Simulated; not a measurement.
Consider this structure.

```cif
data_structure
_symmetry_space_group_name_H-M 'P 1'
_symmetry_Int_Tables_number 1
_cell_length_a 4.5410
_cell_length_b 4.5410
_cell_length_c 6.2270
_cell_angle_alpha 90.000
_cell_angle_beta 90.000
_cell_angle_gamma 120.000
_cell_volume 111.20
loop_
_atom_site_label
_atom_site_type_symbol
_atom_site_fract_x
_atom_site_fract_y
_atom_site_fract_z
_atom_site_occupancy
Ta1 Ta 0.50000 0.00000 0.00000 1
Ta2 Ta 0.50000 0.50000 0.66667 1
Ta3 Ta 0.00000 0.50000 0.33333 1
Si1 Si 0.15827 0.31655 0.00000 1
Si2 Si 0.84173 0.15827 0.66667 1
Si3 Si 0.68345 0.84173 0.33333 1
Si4 Si 0.84173 0.68345 0.00000 1
Si5 Si 0.15827 0.84173 0.66667 1
Si6 Si 0.31655 0.15827 0.33333 1
```

Q: Before looking at a picture, describe the arrangement of atoms.

A: Its composition is TaSi$_{2}$. Space group P6_422 (No. 181), lattice primitive hexagonal. One cell contains 3 Ta, 6 Si, 9 atoms in all. With all contacts inside bonding distance counted, the coordination numbers are Ta 14 and Si 8.

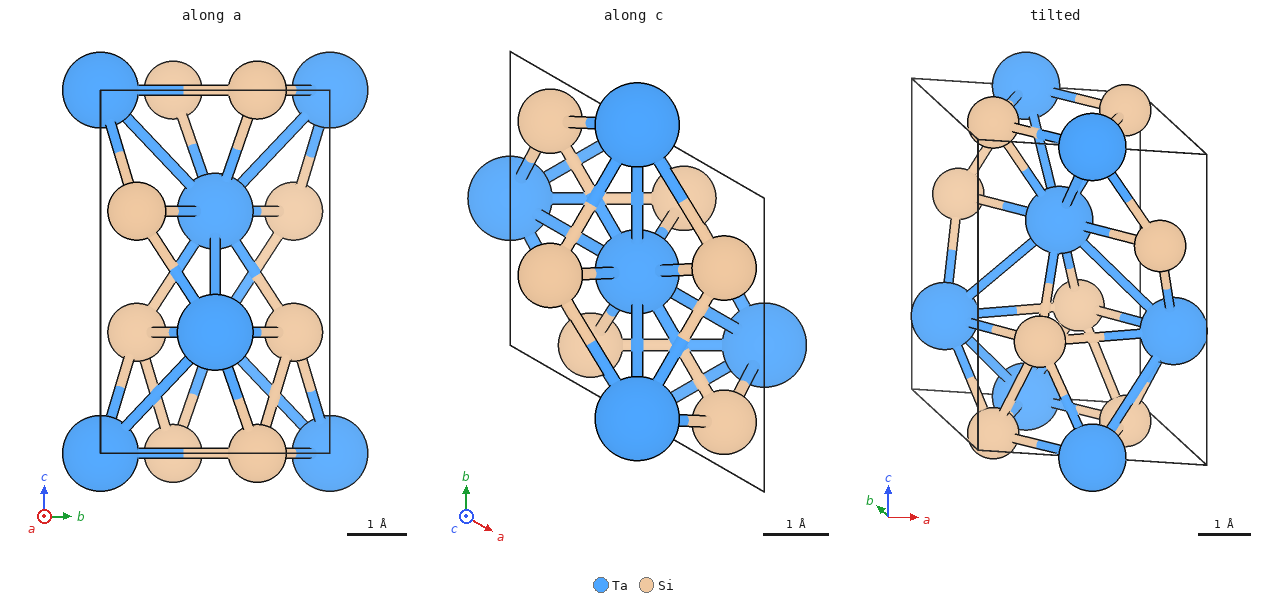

Ball-and-stick representation of a periodic structure, projected along the a axis, along the c axis and slightly off an axis. The conventional unit cell is drawn as a box. Colours: tantalum blue, silicon light orange.

The cell started as a structure as deposited in the Crystallography Open Database. The cell was then strained or its atoms displaced on purpose. It was the input of a calculation with the program.

At this level of theory the run's own cell isn't at rest (compressed, at 42 GPa), so its distances can differ from those at equilibrium, the more so the softer the solid.

The r2SCAN single point behind this (9 atoms in its input) took 32 s of wall time on 2 threads of Intel Xeon Platinum 8259CL (Skylake/Cascade Lake), with a peak memory of 0.79 GiB. The command was `dft run input.yaml --threads 2 --pin off --max-ram 5120MiB --backend cpu --events-out ev --progress --plain --runs-dir out`. The host was shared with other jobs. The program was a development build.
